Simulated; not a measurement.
## Electronic structure of Ta3H (slab) in real space

Input file:

```
crystal:
  lattice:
    - [2.874309852, 0.0, 0.0]
    - [-0.958103284, 2.7099253168, 0.0]
    - [0.0, 0.0, 21.5266897253]
  atoms:
    - { symbol: Ta, position: [0.5, 0.5, 0.1858158431] }
    - { symbol: Ta, position: [0.0, 0.0, 0.2909732295] }
    - { symbol: Ta, position: [0.5, 0.5, 0.39609851] }
    - { symbol: H, position: [0.5, 0.5, 0.5154851892], spin: 1.0 }
basis:
  ecutwfc: 420
kpoints:
  mp_grid: { grid: [10, 10, 1] }
hamiltonian:
  xc: pbe
  pseudopotentials: { kind: paw, paw: { folder: soft_1 } }
scf:
  occupations: { method: gaussian, width: 0.1 }
output:
  forces: true
  eigenvalues: true
  populations: true
  write_density: true
  write_potential: true
  elf: true
  volumetric_format: npy
magnetization:
  spin_polarized: true
efield:
  axis: 3
  dipole_correction: true
  ramp_width: 0.04
```

Command:

```sh
dft run input.yaml --threads 1 --pin off --max-ram 3072MiB --backend cpu --events-out ev --progress --plain --runs-dir out
```

A point of a scan over the structure, not its minimum; not relaxed (largest force 1.7 eV/Å); PAW files of the earlier set (soft_1); spin-polarised.

All numbers below come from an electronic-structure code, DFT PBE, scalar-relativistic, plane waves, PAW.

The density is the valence pseudo-density of a PAW calculation; it isn't the true density close to the nuclei.

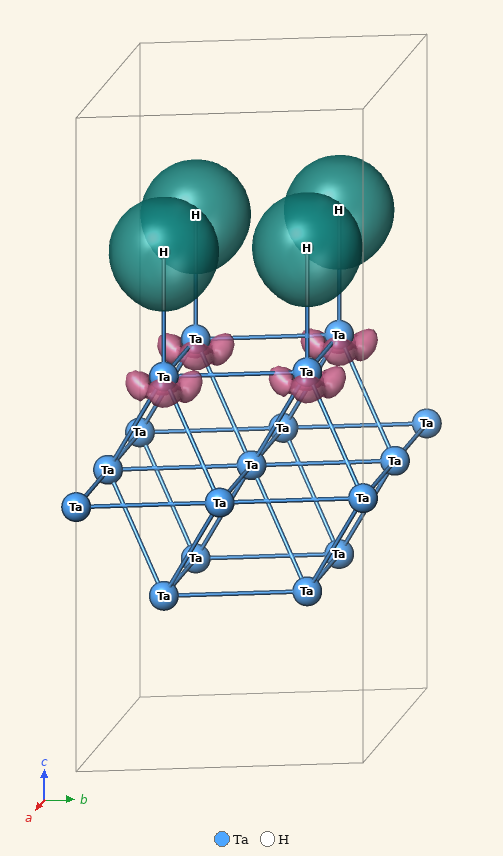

Figure 1. Isosurfaces of the spin density at +0.015 (teal) and −0.015 e/Å³ (pink), seen slightly off an axis. Sticks mark near contacts.

Describe the spin distribution.

The largest spin moments sit on H: +0.4 μB in one cell of 4 atoms, with smaller moments on other sites: Ta (up to −0.05 μB): a single local moment. The cell of the calculation (4 atoms) carries 0.3 μB of net spin moment.

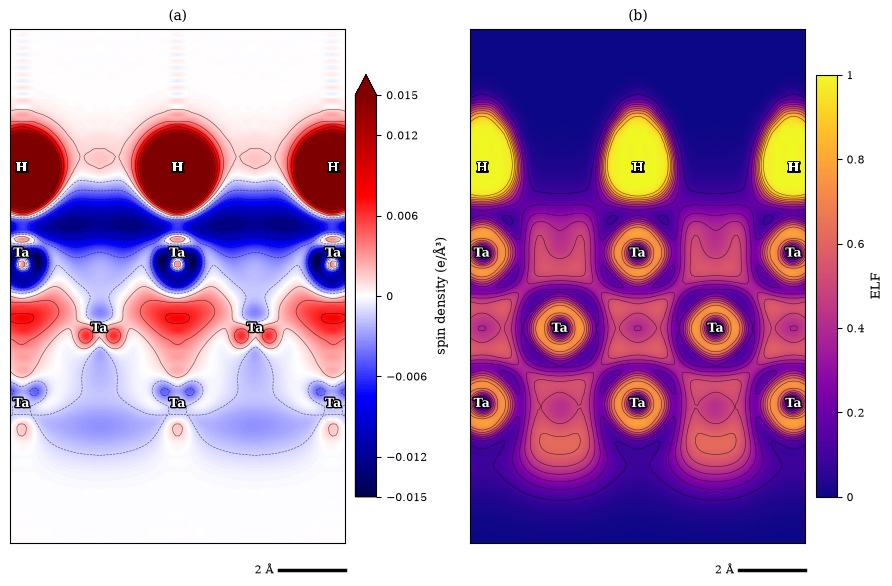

Figure 2. (a) spin density (up minus down); (b) electron localisation function on the (110) plane of the calculation cell, a cut from vacuum to vacuum.

What do the fields say about this system?

- Atoms in the plane: Ta and H.
- Ta–H (2.57 Å): the ELF climbs to about 1 towards the hydrogen.
- The features right at Ta lie inside the PAW spheres, where the map follows smoothed inner orbitals and isn't to be read closely.

Does the calculation make it a metal, or give it a gap?

It is gapless in this calculation (a metal or semimetal).

Timing: the PBE single point behind this (4 atoms in its input) needed 92 s on one thread of Arm Neoverse N1, with a peak memory of 0.46 GiB. The host was shared, so the time is rough. The program was a development build.
